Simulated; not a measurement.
# Run report: ZnO, single-point calculation

- system: ZnO (8 atoms in the cell)
- method: DFT PBE, scalar-relativistic, plane waves, PAW, PAW set soft_1, no spin polarisation

The structure derives from a Materials Project entry. Figures and captions count atoms from 1; the log counts them from 0 in places.

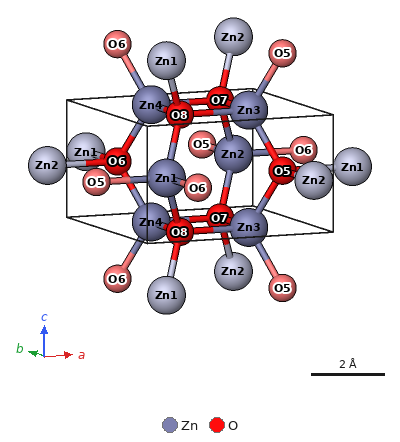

The structure as given in the input (ball-and-stick view of the cell of the calculation, seen slightly off an axis; neighbours outside the cell are drawn fainter; atoms are numbered from 1 in the order of the input). Near neighbours in the crystal (not all of them lie inside the picture): Zn has 4 O at 1.92 to 2.09 Å; O has 4 Zn at 1.92 to 2.09 Å.

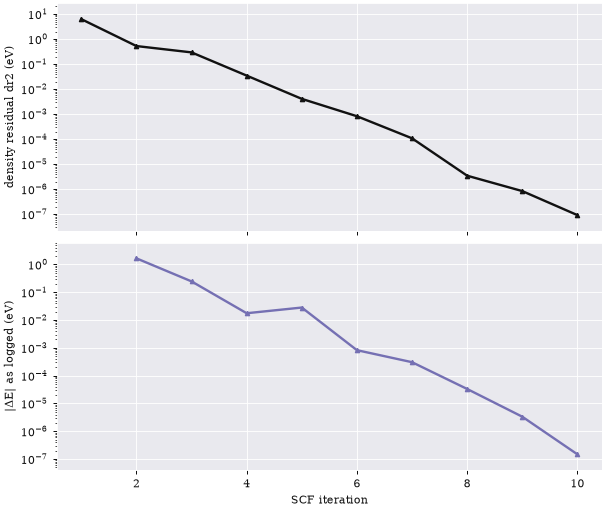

Convergence of the self-consistent field: density residual dr2 and size of the energy change against the SCF iteration. The residual falls at every step.

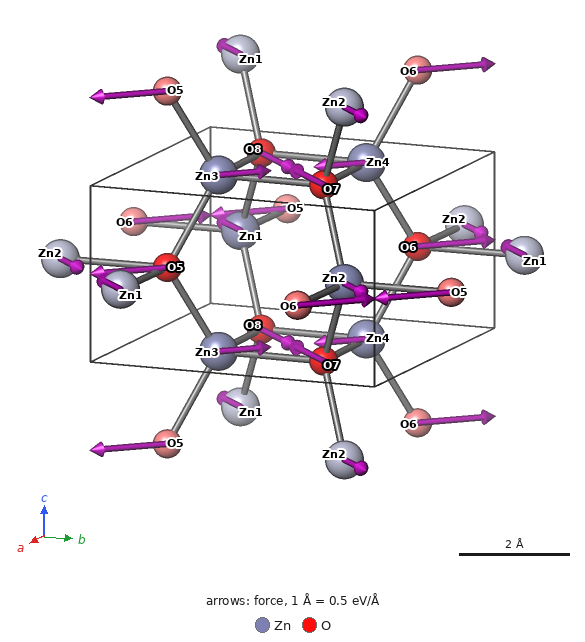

Forces on the atoms as pink arrows (ball-and-stick view of the cell of the calculation, seen slightly off an axis; neighbours outside the cell are drawn fainter; atoms are numbered from 1 in the order of the input). The largest act on all 4 O atoms (0.77 eV/Å); all 4 Zn atoms (0.52 eV/Å). The geometry is not a stationary point of this energy.

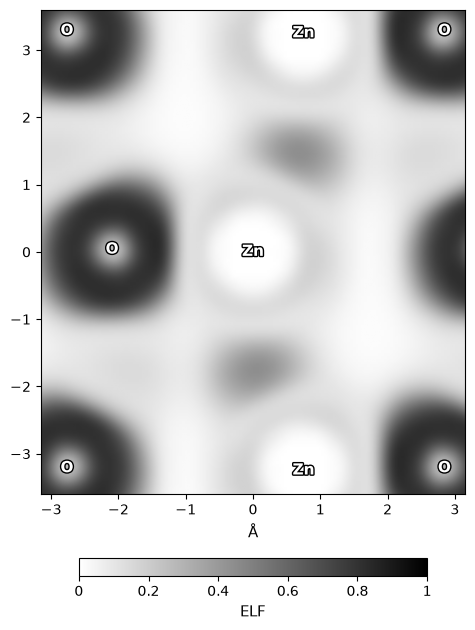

Electron localisation function on the (101) plane of the conventional cell. The section cuts through Zn and O sites. Zn–O (2.09 Å): the ELF is about 0.20 at the midpoint. The fields are those of the smooth PAW valence density.

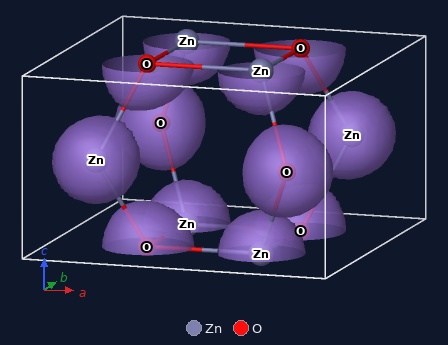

Isosurface of the valence charge density (pseudo) at 0.8 e/Å³ (purple), seen slightly off an axis. Sticks mark near contacts. The outline is the cell set on symmetry axes. At this value the density breaks into separate islands; it holds about 75 % of the electrons treated as valence. It is pinched off along the Zn–O (1.92 Å) and Zn–O (2.09 Å) contacts. On the grid the lowest density along these lines, outside the cores, is 0.66 e/Å³ (Zn–O, 1.92 Å) and 0.44 e/Å³ (Zn–O, 2.09 Å).

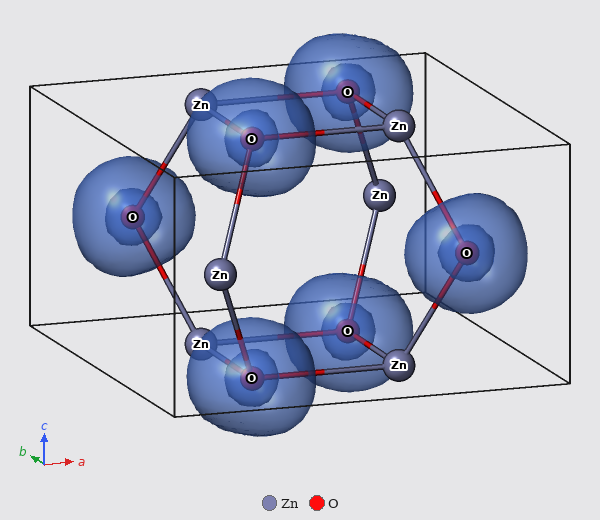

Isosurface of the electron localisation function at 0.7 (blue), seen slightly off an axis. Core shells and regions of very low density are left out. Sticks mark near contacts. The outline is the cell set on symmetry axes. Values along the shortest contacts: Zn–O (1.92 Å): the ELF is about 0.25 at the midpoint. Zn–O (2.09 Å): the ELF is about 0.20 at the midpoint.

These pictures come from the run below.

Input:
```yaml
crystal:
  lattice:
    - [5.609497607, 0.0, 0.0]
    - [0.0, 5.609497607, 0.0]
    - [0.0, 0.0, 3.2793347528]
  atoms:
    - { symbol: Zn, position: [0.1830501598, 0.1830523868, 0.5] }
    - { symbol: Zn, position: [0.8169472775, 0.8169495044, 0.5] }
    - { symbol: Zn, position: [0.6830526119, 0.316949348, 0.0] }
    - { symbol: Zn, position: [0.3169497295, 0.6830522304, 0.0] }
    - { symbol: O, position: [0.8097543092, 0.1902591116, 0.5] }
    - { symbol: O, position: [0.1902819029, 0.8097315179, 0.5] }
    - { symbol: O, position: [0.6902461431, 0.6902613927, 0.0] }
    - { symbol: O, position: [0.3097185493, 0.309733799, 0.0] }
basis:
  ecutwfc: 520.0
kpoints:
  mp_grid: { grid: [6, 6, 8] }
hamiltonian:
  xc: pbe
  pseudopotentials: { kind: paw, paw: { folder: soft_1 } }
scf:
  occupations: { method: gaussian, width: 0.05 }
output:
  forces: true
  stress: true
  eigenvalues: true
  write_density: true
  write_potential: true
  elf: true
  volumetric_format: npy
```

Launched with:
```bash
dft run input.yaml --threads 4 --pin off --max-ram 8192MiB --backend cpu --events-out ev --progress --plain --runs-dir out
```

The program's output:
```
Warning: the atoms were moved onto the symmetric positions of the space group found under crystal.symmetry.tolerance 1.0e-5 (fractional; no operation is sought that the atoms, as they stand in a round, miss by more than twice it, and no atom is moved by as much as it), and the run uses the moved positions. Before a round's move an operation carried an atom to 1.29e-5 Å from where it should land, the largest such distance. Atom 4 (counting from 0) moved farthest, by 6.52e-6 Å; the longest move in fractions of the cell, of whichever atom, is 0.11 of the tolerance, in 1 round. To run the atoms as typed, lower crystal.symmetry.tolerance until the operations that they miss are no longer found, or set crystal.symmetry.detect: false (a key that needs symmetry detection or time reversal refuses this as the deck is read). The positions used, in the order of the run's atom list: position: [0.18305021514999997, 0.18305230859999996, 0.5]; position: [0.8169473327999999, 0.8169494262, 0.5]; position: [0.6830526671999999, 0.31694942620000005, 0.0]; position: [0.31694978484999997, 0.6830523086, 0.0]; position: [0.8097540830500001, 0.19026025215000003, 0.5]; position: [0.1902816768, 0.80973265845, 0.5]; position: [0.6902459169499999, 0.69026025215, 0.0]; position: [0.3097183232, 0.30973265845, 0.0];
Engine: dft, aarch64-unknown-linux-gnu
Pseudopotentials: kind: paw
Pseudopotential: Zn, paw, valence charge 12, recommended cutoff 420 eV (normal), [file]
Pseudopotential: O, paw, valence charge 6, recommended cutoff 420 eV (normal), [file]
Functional definition: PBE
  parameter kappa = 0.804
  parameter beta = 0.06672455060314922
  exchange = pbe_x(kappa = kappa, mu = beta*pi^2/3)
  correlation = pbe_c(beta = beta)
Crystal: 8 atoms, lattice volume = 103.189 Å³
Basis set: ecut = 520 eV, 2753 PW (Γ), exchange–correlation on 90×90×50 points (8 copies of the dense FFT grid, shifted against one another)
Bands: 44, of which v1, the nominal top of the filled ones, is band 36 counted from 1 (35 counted from 0)
Symmetry: 4 space group operations
Space group: Pmn21 (ITA 31), of the structure as read, at distance tolerance 4.7e-5 Å
k-points: 80 of 288 (time reversal used)
Non-local potential: Zn, projectors of the file, l = 0: 2, l = 1: 2, l = 2: 3, l = 3: 1
Non-local potential: O, projectors of the file, l = 0: 2, l = 1: 2, l = 2: 1
PAW form: soft (Blöchl's): semilocal exchange-correlation on the pseudo side does not see the compensation charge
PAW one-centre angular grid: Zn, 590 points (default); XC on 64 Gauss nodes
PAW one-centre angular grid: O, 110 points (default); XC on 64 Gauss nodes
Initial density: superposition of atomic densities (chi_scale 0.1, normalization cell, long waves kept (reshape's long-wave potential 0.00 eV rms))
Initial wavefunctions: pseudopotential atomic-orbital guess
Functional: x = pbe(κ = 0.804, μ = 0.2195149727645171), c = pbe(β = 0.06672455060314922)
SCF iter   1: F=—  HF=-15549.029516 eV  |F-HF|=—  |Δ(HF+E_count)|=         —  Δρ=1.07e-1  dr2=6.25e0  ethr=3.10e-3  ⟨swp⟩=6.4  Hψ=15998  notcnv=0
preconditioner: auto → Resta (q_TF=auto, 2.569 Å⁻¹)  ε∞=6.2  [insulator: Δε(μ)=1.256 eV  Ē_g=13.568 eV  σ=0.050 eV  W_gap=1.00  n_scr=38 (ndim 8)  ℏωp=31.0 eV  f_vac=0.010  D(μ)=0.00/eV (n_scr^D=0)  ε∞_Penn≈6.2]
SCF iter   2: F=—  HF=-15547.370979 eV  |F-HF|=—  |Δ(HF+E_count)|=    1.66e0  Δρ=2.33e-2  dr2=5.25e-1  ethr=3.10e-3  ⟨swp⟩=2.8  Hψ=7466  notcnv=0  defer=212
SCF iter   3: F=—  HF=-15547.125191 eV  |F-HF|=—  |Δ(HF+E_count)|=   2.46e-1  Δρ=1.86e-2  dr2=2.93e-1  ethr=7.29e-4  ⟨swp⟩=2.0  Hψ=7145  notcnv=0  defer=216
SCF iter   4: F=—  HF=-15547.107556 eV  |F-HF|=—  |Δ(HF+E_count)|=   1.76e-2  Δρ=7.72e-3  dr2=3.46e-2  ethr=4.08e-4  ⟨swp⟩=2.2  Hψ=6310  notcnv=0  defer=216
SCF iter   5: F=—  HF=-15547.135784 eV  |F-HF|=—  |Δ(HF+E_count)|=   2.82e-2  Δρ=2.42e-3  dr2=4.07e-3  ethr=4.81e-5  ⟨swp⟩=2.0  Hψ=7144  notcnv=0  defer=216
SCF iter   6: F=—  HF=-15547.136610 eV  |F-HF|=—  |Δ(HF+E_count)|=   8.26e-4  Δρ=9.88e-4  dr2=8.24e-4  ethr=5.65e-6  ⟨swp⟩=2.7  Hψ=5892  notcnv=0  defer=216
SCF iter   7: F=—  HF=-15547.136915 eV  |F-HF|=—  |Δ(HF+E_count)|=   3.05e-4  Δρ=4.01e-4  dr2=1.08e-4  ethr=1.14e-6  ⟨swp⟩=2.0  Hψ=6034  notcnv=0  defer=216
SCF iter   8: F=—  HF=-15547.136948 eV  |F-HF|=—  |Δ(HF+E_count)|=   3.32e-5  Δρ=5.13e-5  dr2=3.46e-6  ethr=1.50e-7  ⟨swp⟩=2.0  Hψ=5872  notcnv=0  defer=216
SCF iter   9: F=—  HF=-15547.136952 eV  |F-HF|=—  |Δ(HF+E_count)|=   3.34e-6  Δρ=3.63e-5  dr2=8.40e-7  ethr=4.81e-9  ⟨swp⟩=2.0  Hψ=6176  notcnv=0  defer=216
SCF iter  10: F=-15547.136951 eV  HF=-15547.136951 eV  |F-HF|=6.57e-8  |Δ(HF+E_count)|=   1.48e-7  Δρ=8.80e-6  dr2=9.20e-8  ethr=1.39e-10  ⟨swp⟩=13.1  Hψ=28824  notcnv=0
SCF 1 converged in 10 iterations: F = -15547.136951 eV  dr2 = 9.20e-8
  greatest PAW one-centre occupation: 0.988 electrons in one spin orbital (limit 2), on the Zn atom at site 1 (counted from 0), in its partial waves of l = 2
SCF converged after 10 iterations
Free energy (F): -15547.136951 eV
Harris-Foulkes:  -15547.136951 eV  (|F-HF|=6.57e-8)
Internal energy: -15547.136951 eV  (E = F + TS)
E sigma→0 (E₀):  -15547.136951 eV
Fermi energy:    6.543602 eV
--- Per-component energies (eV) ---
  E_band       = 59.022250
  E_kinetic    = 1254.326764
  E_local      = -9305.230804  (includes V_loc(G=0)·N_el)
  E_nonlocal   = 3515.681157
  E_hartree    = 3515.821567
  E_xc         = -594.985670
  E_vxc        = -562.816381  (∫ρ·V_xc dr)
  E_paw        = -8254.670077  (= ΣΔE_a)
  E_vpaw       = -1874.588502  (= ΣTr[D̂ρ^β])
  E_aug_tail   = 0.001162  (compensation charges beyond the density's cutoff)
  E_ewald      = -5678.081052
  E_smearing   = -0.000000  (= −TS)
  E_closure    = 0.000000  (closes the sum)
  Σ components = -15547.136951   (vs F -15547.136951, Δ=0.00e0)
--- Forces (eV/Å), atoms counted from 1 ---
  atom   1  Zn    -0.37013392    -0.37056486     0.00000000
  atom   2  Zn     0.37050368     0.37007309     0.00000000
  atom   3  Zn    -0.37050368     0.37007309     0.00000000
  atom   4  Zn     0.37013392    -0.37056486     0.00000000
  atom   5  O      0.54287558    -0.54373784     0.00000000
  atom   6  O     -0.54509509     0.54423333     0.00000000
  atom   7  O     -0.54287558    -0.54373784     0.00000000
  atom   8  O      0.54509509     0.54423333     0.00000000
  max |Σ_I F_I| component: 7.44e-6 eV/Å
--- Stress (GPa, compression-positive) ---
       -2.217768       0.000000       0.000000
        0.000000      -2.217770       0.000000
        0.000000       0.000000       5.389553
  P = ⅓ Tr σ = 0.3180 GPa (3.180 kbar)
--- Band table (eV; the first three rows and the last of 80) ---
  k-point 0: bands = ["-11.6389", "-11.0294", "-11.0294", "-10.8633", "0.1079", "0.2716", "0.2915", "0.5731", "0.5731", "0.6496", "0.6496", "0.9578", "0.9911", "1.3466", "1.3466", "1.4301", "1.5041", "1.5999", "1.6985", "1.7640", "1.7640", "1.8310", "1.9799", "1.9799", "2.0100", "2.6012", "2.9459", "2.9459", "4.1063", "5.2673", "5.3598", "5.3598", "5.7104", "5.9959", "5.9959", "6.1438", "6.9434", "11.2627", "11.2627", "13.0628", "13.5654", "14.2945", "14.3685", "16.3538"]
  k-point 1: bands = ["-11.5773", "-10.9967", "-10.9967", "-10.8580", "0.2305", "0.2653", "0.3487", "0.5988", "0.5988", "0.6951", "0.6951", "0.9737", "1.0422", "1.3369", "1.3369", "1.4600", "1.4840", "1.4916", "1.5741", "1.7179", "1.7629", "1.7629", "1.9920", "1.9920", "2.4600", "2.5718", "2.9836", "2.9836", "3.6753", "5.0011", "5.0011", "5.0770", "5.4577", "5.6531", "5.8995", "5.8995", "7.7471", "11.7043", "11.7043", "13.5456", "13.5815", "14.3040", "14.3128", "16.3703"]
  k-point 2: bands = ["-11.4133", "-10.9167", "-10.9167", "-10.8575", "0.1440", "0.5474", "0.6013", "0.6013", "0.6522", "0.8738", "0.8738", "1.0074", "1.1931", "1.2263", "1.3597", "1.3597", "1.4815", "1.5225", "1.5288", "1.6744", "1.7717", "1.7717", "1.9963", "1.9963", "2.4461", "2.8460", "2.9841", "2.9841", "3.1089", "4.3583", "4.3583", "4.3658", "4.7234", "5.4584", "5.6263", "5.6263", "8.9867", "12.6940", "12.6940", "13.6546", "13.8899", "14.2726", "14.4616", "16.2957"]
  k-point 79: bands = ["-10.9807", "-10.9807", "-10.8193", "-10.8193", "0.2714", "0.2714", "0.3679", "0.3679", "0.9111", "0.9111", "1.0217", "1.0217", "1.0626", "1.0626", "1.0835", "1.0835", "1.7960", "1.7960", "1.7978", "1.7978", "1.8566", "1.8566", "1.9895", "1.9895", "2.2260", "2.2260", "2.6504", "2.6504", "4.1392", "4.1392", "4.6500", "4.6500", "4.9613", "4.9613", "5.0072", "5.0072", "11.7997", "11.7997", "11.8319", "11.8319", "14.0161", "14.0161", "14.6005", "14.6005"]
```

Key numbers:

```tsv
quantity	value
outcome	converged
space group (tolerance 0.01 Å)	P4₂/mnm (136)
electrons treated	72
free energy	−15547.1370 eV
Fermi energy	6.544 eV
gap on the k-point mesh	0.80 eV
pressure	0.32 GPa
largest force (length of the vector)	0.770 eV/Å
hardware	4 threads of Arm Neoverse N1, 98 GiB of memory available, shared host
wall time	43 s (CPU time 2.8 min)
peak memory	0.65 GiB
```

Remarks:

Warnings of the run: the structure was made exactly symmetric.
